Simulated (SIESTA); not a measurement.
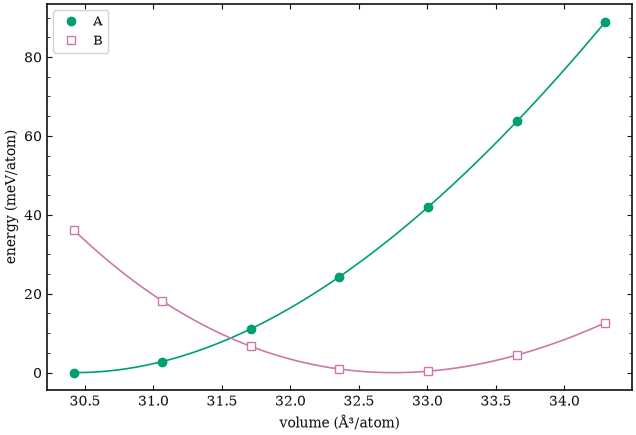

The figure compares two calculations of the energy against volume, each curve from its own zero. The first is for HfTe₂, space group P-3m1 (No. 164).

The cell holds 3 atoms.

Computed with SIESTA 5.4.2: DFT in numerical atomic orbitals with pseudopotentials, no spin polarisation; energies at scaled volumes of the given cell, shape and fractions fixed, counted from the fit's minimum, third-order Birch-Murnaghan fit. Level: PBE.

| setting | value |
| --- | --- |
| k mesh | 8×8×4 |
| occupations | Fermi–Dirac |
| smearing width | 0.05 eV |
| potentials | PseudoDojo 0.4 standard, converted to PSML, two zetas on semicore shells |
| program settings | basis DZP, mesh cutoff 800 Ry |

In the second, the level changes from PBE to LDA.

Which of A and B is the second calculation, and what did the change do?

Answer. A. The equilibrium volume falls from 32.75 to 30.43 Å³/atom (−7.1 %) and the bulk modulus rises from 60.6 to 70.8 GPa (+17 %). As usual, the local density approximation binds more tightly than this gradient-corrected functional.

For PBE, limits of the calculation: mulliken charges of long orbitals; short basis over semicore shells; the atomic fractions, and in a volume scan the shape, are frozen while scaling, which makes layered, chain and framework solids too stiff.

For LDA, limits of the calculation: the fit and the printed pressures may not fully agree, or the minimum may lie near the end of the range; mulliken charges of long orbitals; short basis over semicore shells; the atomic fractions, and in a volume scan the shape, are frozen while scaling, which makes layered, chain and framework solids too stiff.

V0 and the bulk modulus come from third-order Birch–Murnaghan fits.

Wall time of the runs with 3 atoms in the input: PBE single point (7 runs), 52 s to 4.1 min each; LDA single point (7 runs), 83 to 89 s each; PBE equation of state, 6.2 min; LDA equation of state, 10 min. They ran on one thread of various Arm Neoverse and Intel Xeon processors. This isn't a like-for-like benchmark. The hosts were shared with other jobs.
